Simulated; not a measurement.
System: MgTl, space group Pm-3m (No. 221).

The given structure:
```xyz
2
Lattice="3.6935 0.0000 0.0000 0.0000 3.6935 0.0000 0.0000 0.0000 3.6935" Properties=species:S:1:pos:R:3 pbc="T T T"
Mg    0.0000    0.0000    0.0000
Tl    1.8467    1.8467    1.8467
```

Computed with an electronic-structure code: third-order Birch-Murnaghan fit to density functional energies at scaled volumes of the given relaxed cell, shape and atoms relaxed at each volume (as far as symmetry leaves them free); energies count from the fitted minimum; plane waves with PAW datasets, Γ-centred k mesh. Level: PBE, no spin polarisation.

wave cutoff 420 eV; k mesh 12×12×12; occupations Gaussian; smearing width 0.1 eV.

Predict the energy above the minimum and pressure against volume. The volume takes the values 22.170, 22.926, 23.681, 24.437, 25.193, 25.949, 26.705, 27.712 Å³/atom.

A third-order Birch–Murnaghan fit gives V0 = 25.20 Å³/atom, B0 = 33.2 GPa and B′ = 4.9. The energy above the minimum is 48.6 meV/atom at volume 22.170 Å³/atom and 21.5 meV/atom at 27.712 Å³/atom; the lowest computed point is at volume 25.193 Å³/atom (0.0 meV/atom), in a single well. The pressure falls from 5.81 GPa at volume 22.170 Å³/atom to −2.49 GPa at 27.712 Å³/atom, and changes sign near 25.2 Å³/atom. The solid is metallic at every point.

```tsv
volume (Å³/atom)	energy above the minimum (meV/atom)	pressure (GPa)
22.170	48.6	5.81
22.926	25.6	3.95
23.681	10.7	2.40
24.437	2.6	1.11
25.193	0.0	0.02
25.949	2.2	-0.89
26.705	8.3	-1.66
27.712	21.5	-2.49
```

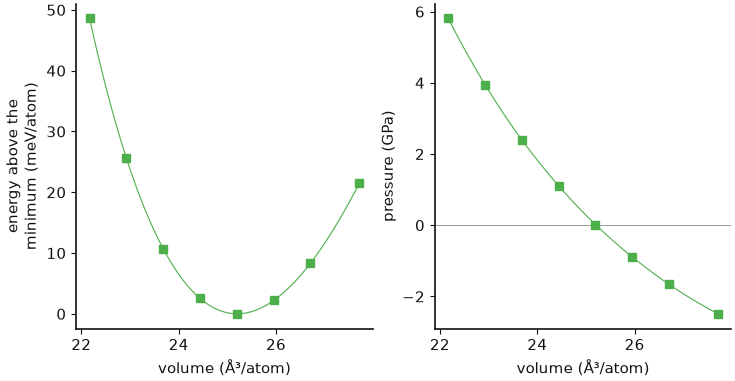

Wall times with 2 atoms in the input, where recorded: PBE single point (7 runs), 3 to 4.1 s each; PBE cell relaxation, 17 s. They ran on one thread of Arm Neoverse V1. Launch command: `dft run input.yaml --threads 1 --pin off --max-ram 2560MiB --backend cpu --events-out ev --progress --plain --runs-dir out`. This isn't a like-for-like benchmark. The hosts were shared, so the times are rough. The program was a development build.
